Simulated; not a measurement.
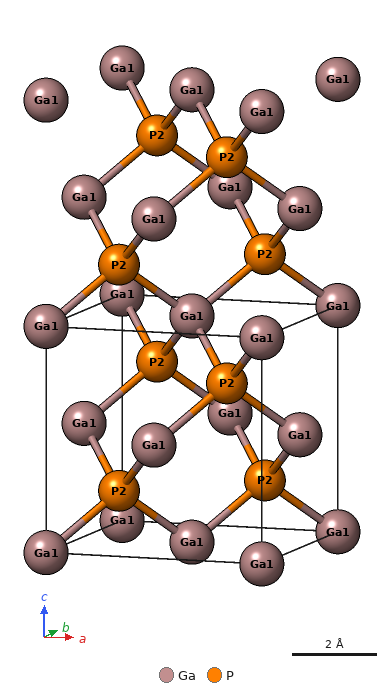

This is a symmetric starting cell of GaP. A ball-and-stick model of the conventional cell (4 times the calculation's cell), repeated 1 × 1 × 2 with one cell outlined, seen slightly off an axis. Lengths and directions refer to the drawn axes.

Computed with an electronic-structure code, DFT PBEsol, scalar-relativistic, plane waves, PAW. Settings: plane-wave cutoff 420 eV; k-point mesh 8 × 8 × 8; occupations gaussian; smearing width 0.02 eV; no spin polarisation.

Now this is done to it. All lengths are scaled by +2.8 % (volume +8.5 %), the atoms keeping their fractional coordinates. No relaxation follows. The starting cell wasn't computed here and needn't be at equilibrium, so the pressure needn't be due to the change alone.

> What does the calculation give for the changed structure?

The pressure is −6.1 GPa (not all of it need come from the change, since the unchanged cell can be under pressure at this level too). All forces vanish by symmetry. Among the bonded contacts that change: Ga–P 2.360 → 2.425 Å. The space group stays F-43m (No. 216).

Drawn alike, the variant:

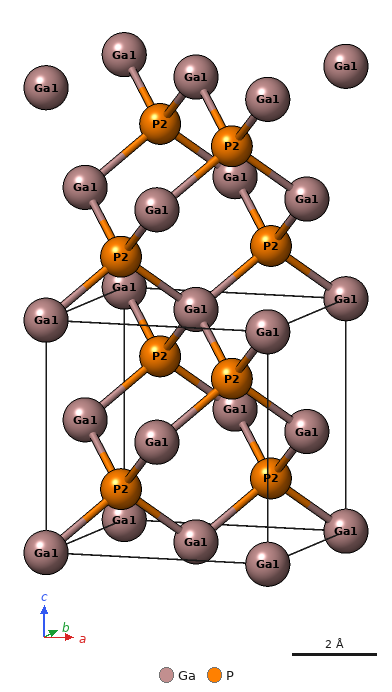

Timing: the PBEsol single point behind this (2 atoms in its input) took 1.9 s of wall time on one thread (processor not recorded). The program was a development build.
